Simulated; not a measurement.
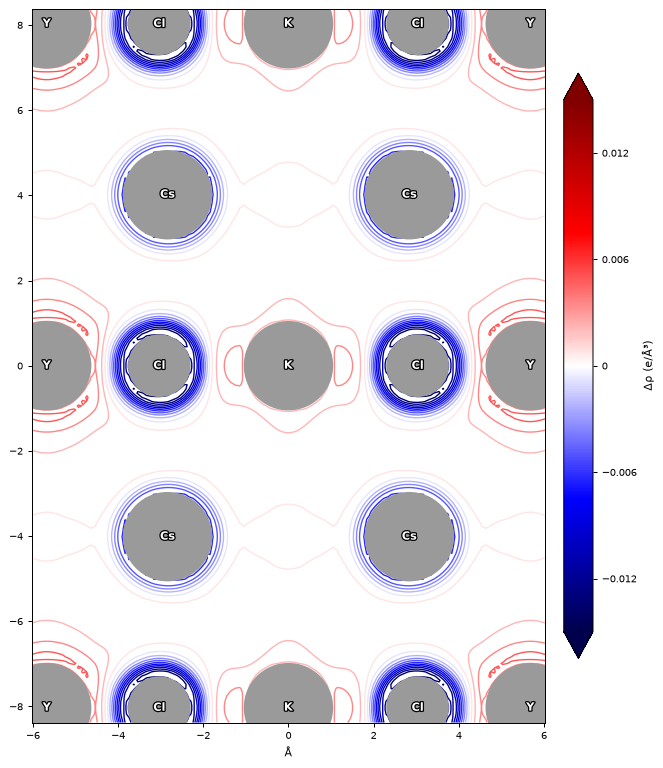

Cs2KYCl6: difference of two self-consistent densities at the same geometry, ρ(LDA) − ρ(PBE), on the (110) plane of the conventional cell. Grey discs cover the cores, where the PAW densities can't be compared. Cores are masked to 1.0 Å (K), 1.0 Å (Cs), 1.0 Å (Y) and 0.7 Å (Cl).

Space group Fm-3m. The cell comes from a database of computed structures, not from a measurement.

Both runs: unnamed code, scalar-relativistic, plane waves and PAW, same cutoff, k-points and PAW files (made with PBE).

Question: What differs between the two levels of theory?

Answer: Against PBE, and outside the masked cores, the largest gain, 0.005 e/Å³, lies 1.2 Å from an yttrium nucleus, and the largest loss lies at the edge of the masked core of Cl.
- Bader charges are K +0.84, Cs +0.90, Y +2.11 and Cl −0.79 e with PBE and K +0.82, Cs +0.89, Y +2.06 and Cl −0.78 e with LDA.
- At this volume the pressure is 0 GPa with PBE and −3 GPa with LDA.
- The gap on the mesh is 5.11 eV with PBE and 4.67 eV with LDA.

Time and hardware: of two timed runs behind this (inputs of 10 atoms), the shorter took 46 s of wall time and the longer 48 s, on 2 threads of Arm Neoverse N1. The hosts were shared, and the program was a development build.
